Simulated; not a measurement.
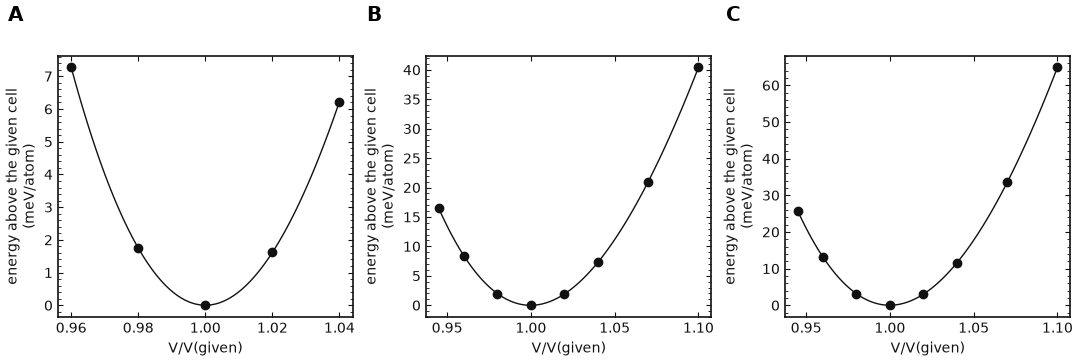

Each panel shows the energy above the given cell against V/V(given) for one of these solids: GaSb, F-43m (No. 216), 30.0 Å³/atom; ScPt, Pm-3m (No. 221), 18.0 Å³/atom; YbCu₄Au, F-43m (No. 216), 15.2 Å³/atom.

Method: plane-wave density functional theory, PAW datasets, Gaussian smearing 0.05 eV: equation of state, the given cell scaled in volume with shape and atoms relaxed at each volume (as far as symmetry leaves them free); third-order Birch-Murnaghan fit. Level: PBE, no spin polarisation.

Which panel belongs to which solid?

Answer. A is GaSb (energy above the given cell from 0.00 meV/atom to 7.27 meV/atom, V0 29.99 Å³/atom, B0 44.8 GPa); B is YbCu₄Au (energy above the given cell from 0.00 meV/atom to 40.41 meV/atom, V0 15.17 Å³/atom, B0 103 GPa); C is ScPt (energy above the given cell from 0.00 meV/atom to 64.85 meV/atom, V0 18.04 Å³/atom, B0 137 GPa).

Cost: 21 of the runs behind this (inputs of 2 to 6 atoms) needed 0.81 to 57 s of wall time each (median 2.2 s), on 2 to 4 threads of Arm Neoverse V1 or Arm Neoverse V2. The hosts were shared, so the times are rough. The program was a development build.
